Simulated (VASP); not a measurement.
## Single-point calculation of MnIn₁₁As₁₂ (part 2 of 5)

MnIn₁₁As₁₂ (defect cell, 24 atoms in the cell); Kohn-Sham DFT of a periodic cell, PBEsol, VASP PAW PBE potentials, recommended, spin-polarised (VASP 6.6.1); cutoff 350 eV, 2×2×2 k-mesh, Gaussian smearing of 0.03 eV, collinear spins. The structure derives from an entry of the Crystallography Open Database.

Geometry of the input (Å; fractional positions):
```
0.0000  9.0870  9.0870
6.0580  0.0000  6.0580
6.0580  6.0580  0.0000
Mn 0.0007  0.0005  0.9989
In 0.0023  0.0020  0.4983
In 0.0027  0.4972  0.0020
In 0.0019  0.4983  0.4960
In 0.3311  0.9995  0.0009
In 0.3314  0.0011  0.4983
In 0.3316  0.5024  0.9994
In 0.3323  0.4995  0.5010
In 0.6680  0.0024  0.0027
In 0.6670  0.0022  0.4977
In 0.6688  0.4955  0.0013
In 0.6686  0.4990  0.4995
As 0.0812  0.1207  0.1219
As 0.0819  0.1215  0.6358
As 0.0822  0.6374  0.1193
As 0.0824  0.6252  0.6253
As 0.4175  0.1257  0.1222
As 0.4168  0.1237  0.6247
As 0.4183  0.6234  0.1250
As 0.4182  0.6246  0.6231
As 0.7606  0.1200  0.1224
As 0.7517  0.1234  0.6262
As 0.7520  0.6255  0.1237
As 0.7515  0.6253  0.6247
```

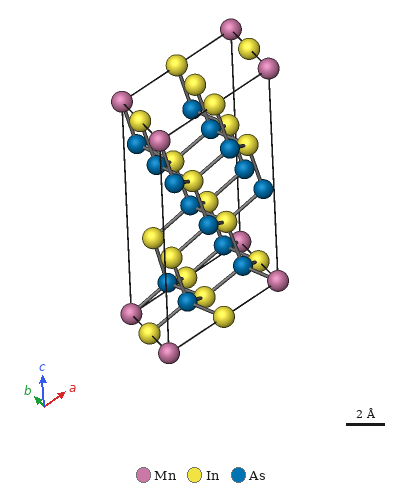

*The structure (ball-and-stick view of the reduced cell, seen slightly off an axis).*

Parts of OUTCAR, continued
```
    118       6.0998      0.00000
    119       6.1413      0.00000
    120       6.1871      0.00000

 k-point     2 :       0.5000    0.0000    0.0000
  band No.  band energies     occupation
      1     -45.8263      1.00000
      2     -45.8183      1.00000
      3     -45.7943      1.00000
      4     -10.3519      1.00000
      5     -10.3460      1.00000
      6     -10.3330      1.00000
      7     -10.3246      1.00000
      8     -10.3182      1.00000
      9     -10.3034      1.00000
     10     -10.3024      1.00000
     11     -10.2828      1.00000
     12     -10.2820      1.00000
     13     -10.2688      1.00000
     14     -10.2110      1.00000
     15     -10.2094      1.00000
     16     -10.1822      1.00000
     17     -10.1763      1.00000
     18     -10.1681      1.00000
     19     -10.1662      1.00000
     20     -10.1589      1.00000
     21     -10.1579      1.00000
     22     -10.1517      1.00000
     23     -10.1492      1.00000
     24     -10.1460      1.00000
     25     -10.1427      1.00000
     26     -10.1420      1.00000
     27     -10.1290      1.00000
     28     -10.1255      1.00000
     29     -10.1214      1.00000
     30     -10.1198      1.00000
     31     -10.1119      1.00000
     32     -10.1049      1.00000
     33     -10.1041      1.00000
     34     -10.1020      1.00000
     35     -10.1002      1.00000
     36     -10.0970      1.00000
     37     -10.0961      1.00000
     38     -10.0935      1.00000
     39     -10.0932      1.00000
     40     -10.0826      1.00000
     41     -10.0791      1.00000
     42     -10.0752      1.00000
     43     -10.0741      1.00000
     44     -10.0729      1.00000
     45     -10.0722      1.00000
     46     -10.0667      1.00000
     47     -10.0609      1.00000
     48     -10.0549      1.00000
     49     -10.0477      1.00000
     50     -10.0472      1.00000
     51     -10.0426      1.00000
     52     -10.0424      1.00000
     53     -10.0407      1.00000
     54     -10.0389      1.00000
     55     -10.0129      1.00000
     56     -10.0092      1.00000
     57     -10.0052      1.00000
     58     -10.0040      1.00000
     59      -7.3740      1.00000
     60      -7.3044      1.00000
     61      -6.2348      1.00000
     62      -6.2046      1.00000
     63      -6.1649      1.00000
     64      -6.1092      1.00000
     65      -6.0825      1.00000
     66      -6.0157      1.00000
     67      -5.8590      1.00000
     68      -5.8083      1.00000
     69      -5.6798      1.00000
     70      -5.6769      1.00000
     71      -1.7003      1.00000
     72      -1.6370      1.00000
     73      -1.5995      1.00000
     74      -1.5546      1.00000
     75      -1.4081      1.00000
     76      -1.4047      1.00000
     77      -1.3856      1.00000
     78      -1.3805      1.00000
     79      -1.3639      1.00000
     80      -0.3598      1.00000
     81       0.7946      1.00000
     82       1.0832      1.00000
     83       1.1048      1.00000
     84       1.1757      1.00000
     85       1.2656      1.00000
     86       1.4748      1.00000
     87       1.6136      1.00000
     88       1.7973      1.00000
     89       1.8497      1.00000
     90       1.8583      1.00000
     91       1.9003      1.00000
     92       1.9046      1.00000
     93       1.9627      1.00000
     94       2.0107      1.00000
     95       2.0982      1.00000
     96       2.1470      1.00000
     97       2.2193      1.00000
     98       2.2966      1.00000
     99       2.6418      1.00000
    100       2.8069      1.00000
    101       2.8297      1.00000
    102       2.8734      1.00000
    103       3.0871      1.00000
    104       3.2641      1.00000
    105       3.3553      1.00000
    106       3.4256      1.00000
    107       3.4582      1.00000
    108       3.9042      1.00000
    109       3.9076      1.00000
    110       4.3662      0.00000
    111       4.3750      0.00000
    112       5.0598      0.00000
    113       5.1617      0.00000
    114       5.3985      0.00000
    115       5.4971      0.00000
    116       5.6942      0.00000
    117       5.7162      0.00000
    118       6.1198      0.00000
    119       6.1898      0.00000
    120       6.1954      0.00000

 k-point     3 :       0.0000    0.5000    0.0000
  band No.  band energies     occupation
      1     -45.8264      1.00000
      2     -45.8183      1.00000
      3     -45.7943      1.00000
      4     -10.3321      1.00000
      5     -10.3270      1.00000
      6     -10.3240      1.00000
      7     -10.3123      1.00000
      8     -10.3082      1.00000
      9     -10.3045      1.00000
     10     -10.2983      1.00000
     11     -10.2868      1.00000
     12     -10.2774      1.00000
     13     -10.2637      1.00000
     14     -10.2359      1.00000
     15     -10.2295      1.00000
     16     -10.1748      1.00000
     17     -10.1730      1.00000
     18     -10.1672      1.00000
     19     -10.1662      1.00000
     20     -10.1551      1.00000
     21     -10.1520      1.00000
     22     -10.1487      1.00000
     23     -10.1445      1.00000
     24     -10.1416      1.00000
     25     -10.1381      1.00000
     26     -10.1350      1.00000
     27     -10.1322      1.00000
     28     -10.1300      1.00000
     29     -10.1244      1.00000
     30     -10.1233      1.00000
     31     -10.1177      1.00000
     32     -10.1116      1.00000
     33     -10.1049      1.00000
     34     -10.1030      1.00000
     35     -10.1011      1.00000
     36     -10.0999      1.00000
     37     -10.0968      1.00000
     38     -10.0943      1.00000
     39     -10.0908      1.00000
     40     -10.0836      1.00000
     41     -10.0812      1.00000
     42     -10.0796      1.00000
     43     -10.0779      1.00000
     44     -10.0750      1.00000
     45     -10.0742      1.00000
     46     -10.0724      1.00000
     47     -10.0557      1.00000
     48     -10.0542      1.00000
     49     -10.0529      1.00000
     50     -10.0517      1.00000
     51     -10.0505      1.00000
     52     -10.0473      1.00000
     53     -10.0459      1.00000
     54     -10.0435      1.00000
     55     -10.0154      1.00000
     56     -10.0144      1.00000
     57     -10.0084      1.00000
     58     -10.0069      1.00000
     59      -7.0602      1.00000
     60      -7.0074      1.00000
     61      -6.5839      1.00000
     62      -6.5381      1.00000
     63      -6.2727      1.00000
     64      -6.2205      1.00000
     65      -6.0240      1.00000
     66      -6.0179      1.00000
     67      -5.9819      1.00000
     68      -5.9284      1.00000
     69      -5.6815      1.00000
     70      -5.6773      1.00000
     71      -1.5079      1.00000
     72      -1.4405      1.00000
     73      -1.3129      1.00000
     74      -1.2899      1.00000
     75      -1.2655      1.00000
     76      -1.0408      1.00000
     77      -0.9592      1.00000
     78      -0.5840      1.00000
     79      -0.3506      1.00000
     80       0.1326      1.00000
     81       0.2200      1.00000
     82       0.8102      1.00000
     83       0.8866      1.00000
     84       0.9274      1.00000
     85       1.0930      1.00000
     86       1.1028      1.00000
     87       1.1548      1.00000
     88       1.2070      1.00000
     89       1.2594      1.00000
     90       1.4212      1.00000
     91       1.5389      1.00000
     92       1.5606      1.00000
     93       1.6288      1.00000
     94       1.7149      1.00000
     95       1.8060      1.00000
     96       1.9430      1.00000
     97       2.0698      1.00000
     98       2.4394      1.00000
     99       2.4894      1.00000
    100       2.5749      1.00000
    101       2.5898      1.00000
    102       2.6732      1.00000
    103       2.7101      1.00000
    104       2.8889      1.00000
    105       2.9852      1.00000
    106       3.1179      1.00000
    107       3.2777      1.00000
    108       3.6386      1.00000
    109       3.6634      1.00000
    110       4.0423      0.54990
    111       4.0948      0.00940
    112       5.3653      0.00000
    113       5.4759      0.00000
    114       6.3354      0.00000
    115       6.3911      0.00000
    116       6.4247      0.00000
    117       6.4950      0.00000
    118       6.6117      0.00000
    119       6.8134      0.00000
    120       6.9117      0.00000

 k-point     4 :       0.0000    0.0000    0.5000
  band No.  band energies     occupation
      1     -45.8264      1.00000
      2     -45.8183      1.00000
      3     -45.7943      1.00000
      4     -10.3321      1.00000
      5     -10.3270      1.00000
      6     -10.3232      1.00000
      7     -10.3129      1.00000
      8     -10.3085      1.00000
      9     -10.3044      1.00000
     10     -10.2980      1.00000
     11     -10.2870      1.00000
     12     -10.2772      1.00000
     13     -10.2640      1.00000
     14     -10.2360      1.00000
     15     -10.2297      1.00000
     16     -10.1746      1.00000
     17     -10.1727      1.00000
     18     -10.1673      1.00000
     19     -10.1662      1.00000
     20     -10.1551      1.00000
     21     -10.1520      1.00000
     22     -10.1485      1.00000
     23     -10.1449      1.00000
     24     -10.1416      1.00000
     25     -10.1375      1.00000
     26     -10.1357      1.00000
     27     -10.1325      1.00000
     28     -10.1295      1.00000
     29     -10.1248      1.00000
     30     -10.1230      1.00000
     31     -10.1177      1.00000
     32     -10.1115      1.00000
     33     -10.1047      1.00000
     34     -10.1033      1.00000
     35     -10.1011      1.00000
     36     -10.0996      1.00000
     37     -10.0970      1.00000
     38     -10.0945      1.00000
     39     -10.0907      1.00000
     40     -10.0835      1.00000
     41     -10.0812      1.00000
     42     -10.0796      1.00000
     43     -10.0781      1.00000
     44     -10.0749      1.00000
     45     -10.0741      1.00000
     46     -10.0723      1.00000
     47     -10.0558      1.00000
     48     -10.0544      1.00000
     49     -10.0534      1.00000
     50     -10.0510      1.00000
     51     -10.0504      1.00000
     52     -10.0475      1.00000
     53     -10.0457      1.00000
     54     -10.0436      1.00000
     55     -10.0153      1.00000
     56     -10.0144      1.00000
     57     -10.0084      1.00000
     58     -10.0069      1.00000
     59      -7.0608      1.00000
     60      -7.0064      1.00000
     61      -6.5825      1.00000
     62      -6.5392      1.00000
     63      -6.2773      1.00000
     64      -6.2170      1.00000
     65      -6.0235      1.00000
     66      -6.0195      1.00000
     67      -5.9797      1.00000
     68      -5.9298      1.00000
     69      -5.6823      1.00000
     70      -5.6760      1.00000
     71      -1.5086      1.00000
     72      -1.4378      1.00000
     73      -1.3142      1.00000
     74      -1.2954      1.00000
     75      -1.2611      1.00000
     76      -1.0453      1.00000
     77      -0.9555      1.00000
     78      -0.5839      1.00000
     79      -0.3498      1.00000
     80       0.1373      1.00000
     81       0.2182      1.00000
     82       0.8106      1.00000
     83       0.8854      1.00000
     84       0.9270      1.00000
     85       1.0942      1.00000
     86       1.1055      1.00000
     87       1.1536      1.00000
     88       1.2065      1.00000
     89       1.2658      1.00000
     90       1.4221      1.00000
     91       1.5339      1.00000
     92       1.5567      1.00000
     93       1.6257      1.00000
     94       1.7136      1.00000
     95       1.8066      1.00000
     96       1.9437      1.00000
     97       2.0664      1.00000
     98       2.4369      1.00000
     99       2.4894      1.00000
    100       2.5765      1.00000
    101       2.5924      1.00000
    102       2.6728      1.00000
    103       2.7131      1.00000
    104       2.8899      1.00000
    105       2.9846      1.00000
    106       3.1229      1.00000
    107       3.2694      1.00000
    108       3.6369      1.00000
    109       3.6636      1.00000
    110       4.0483      0.43862
    111       4.0930      0.01185
    112       5.3648      0.00000
    113       5.4773      0.00000
    114       6.3448      0.00000
    115       6.3856      0.00000
    116       6.4245      0.00000
    117       6.4901      0.00000
    118       6.6124      0.00000
    119       6.8120      0.00000
    120       6.9140      0.00000

 k-point     5 :       0.5000    0.0000    0.5000
  band No.  band energies     occupation
      1     -45.8264      1.00000
      2     -45.8183      1.00000
      3     -45.7943      1.00000
      4     -10.3333      1.00000
      5     -10.3281      1.00000
      6     -10.3229      1.00000
      7     -10.3173      1.00000
      8     -10.3119      1.00000
      9     -10.3035      1.00000
     10     -10.2901      1.00000
     11     -10.2821      1.00000
     12     -10.2758      1.00000
     13     -10.2555      1.00000
     14     -10.2507      1.00000
     15     -10.2298      1.00000
     16     -10.1725      1.00000
     17     -10.1703      1.00000
     18     -10.1644      1.00000
     19     -10.1628      1.00000
     20     -10.1574      1.00000
     21     -10.1544      1.00000
     22     -10.1491      1.00000
     23     -10.1466      1.00000
     24     -10.1435      1.00000
     25     -10.1394      1.00000
     26     -10.1366      1.00000
     27     -10.1327      1.00000
     28     -10.1278      1.00000
     29     -10.1250      1.00000
     30     -10.1217      1.00000
     31     -10.1171      1.00000
     32     -10.1125      1.00000
     33     -10.1083      1.00000
     34     -10.1020      1.00000
     35     -10.1014      1.00000
     36     -10.0975      1.00000
     37     -10.0965      1.00000
     38     -10.0945      1.00000
     39     -10.0925      1.00000
     40     -10.0821      1.00000
     41     -10.0812      1.00000
     42     -10.0810      1.00000
     43     -10.0779      1.00000
     44     -10.0752      1.00000
     45     -10.0744      1.00000
     46     -10.0713      1.00000
     47     -10.0568      1.00000
     48     -10.0543      1.00000
     49     -10.0531      1.00000
     50     -10.0512      1.00000
     51     -10.0495      1.00000
     52     -10.0466      1.00000
     53     -10.0454      1.00000
     54     -10.0444      1.00000
     55     -10.0159      1.00000
     56     -10.0137      1.00000
     57     -10.0078      1.00000
     58     -10.0072      1.00000
     59      -7.0582      1.00000
     60      -6.9852      1.00000
     61      -6.6199      1.00000
     62      -6.5652      1.00000
     63      -6.2777      1.00000
     64      -6.2130      1.00000
     65      -6.0367      1.00000
     66      -5.9839      1.00000
     67      -5.9524      1.00000
     68      -5.9302      1.00000
     69      -5.6852      1.00000
     70      -5.6763      1.00000
     71      -1.5110      1.00000
     72      -1.4550      1.00000
     73      -1.3372      1.00000
     74      -1.2990      1.00000
     75      -1.2904      1.00000
     76      -1.0616      1.00000
     77      -0.9559      1.00000
     78      -0.6166      1.00000
     79      -0.4877      1.00000
     80       0.0744      1.00000
     81       0.4391      1.00000
     82       0.8132      1.00000
     83       1.0097      1.00000
     84       1.0998      1.00000
     85       1.1456      1.00000
     86       1.1841      1.00000
     87       1.2096      1.00000
     88       1.3217      1.00000
     89       1.3992      1.00000
     90       1.4768      1.00000
     91       1.5302      1.00000
     92       1.5528      1.00000
     93       1.6480      1.00000
     94       1.7447      1.00000
     95       1.8389      1.00000
     96       1.9352      1.00000
     97       2.0283      1.00000
     98       2.1478      1.00000
     99       2.3545      1.00000
    100       2.4715      1.00000
    101       2.5011      1.00000
    102       2.6154      1.00000
    103       2.7989      1.00000
    104       2.9859      1.00000
    105       3.0077      1.00000
    106       3.0564      1.00000
    107       3.1062      1.00000
    108       3.2556      1.00000
    109       3.5226      1.00000
    110       3.6136      1.00000
    111       3.9803      0.99886
    112       6.3605      0.00000
    113       6.3940      0.00000
    114       6.4097      0.00000
    115       6.4454      0.00000
    116       6.4777      0.00000
    117       6.5497      0.00000
    118       6.6279      0.00000
    119       6.8674      0.00000
    120       6.9141      0.00000

 k-point     6 :       0.5000    0.5000    0.0000
  band No.  band energies     occupation
      1     -45.8264      1.00000
      2     -45.8183      1.00000
      3     -45.7943      1.00000
      4     -10.3335      1.00000
      5     -10.3287      1.00000
      6     -10.3222      1.00000
      7     -10.3169      1.00000
      8     -10.3122      1.00000
      9     -10.3033      1.00000
     10     -10.2907      1.00000
     11     -10.2819      1.00000
     12     -10.2757      1.00000
     13     -10.2556      1.00000
     14     -10.2516      1.00000
     15     -10.2288      1.00000
     16     -10.1724      1.00000
     17     -10.1703      1.00000
     18     -10.1643      1.00000
     19     -10.1630      1.00000
     20     -10.1575      1.00000
     21     -10.1542      1.00000
     22     -10.1500      1.00000
     23     -10.1470      1.00000
     24     -10.1432      1.00000
     25     -10.1390      1.00000
     26     -10.1364      1.00000
     27     -10.1321      1.00000
     28     -10.1279      1.00000
     29     -10.1247      1.00000
     30     -10.1220      1.00000
     31     -10.1171      1.00000
     32     -10.1131      1.00000
     33     -10.1083      1.00000
     34     -10.1020      1.00000
     35     -10.1012      1.00000
     36     -10.0975      1.00000
     37     -10.0966      1.00000
     38     -10.0943      1.00000
     39     -10.0925      1.00000
     40     -10.0823      1.00000
     41     -10.0813      1.00000
     42     -10.0808      1.00000
     43     -10.0778      1.00000
     44     -10.0753      1.00000
     45     -10.0744      1.00000
     46     -10.0714      1.00000
     47     -10.0566      1.00000
     48     -10.0543      1.00000
     49     -10.0529      1.00000
     50     -10.0512      1.00000
     51     -10.0498      1.00000
     52     -10.0465      1.00000
     53     -10.0460      1.00000
     54     -10.0438      1.00000
     55     -10.0160      1.00000
     56     -10.0137      1.00000
     57     -10.0077      1.00000
     58     -10.0073      1.00000
     59      -7.0575      1.00000
     60      -6.9861      1.00000
```

Run time: the PBEsol single point behind this (24 atoms in its input) took 18 min on one MPI rank of AMD EPYC 9R45 (Zen 5). The command was `mpirun -np 1 vasp_std > vasp.out`. The host was shared with other jobs, which can slow a run.
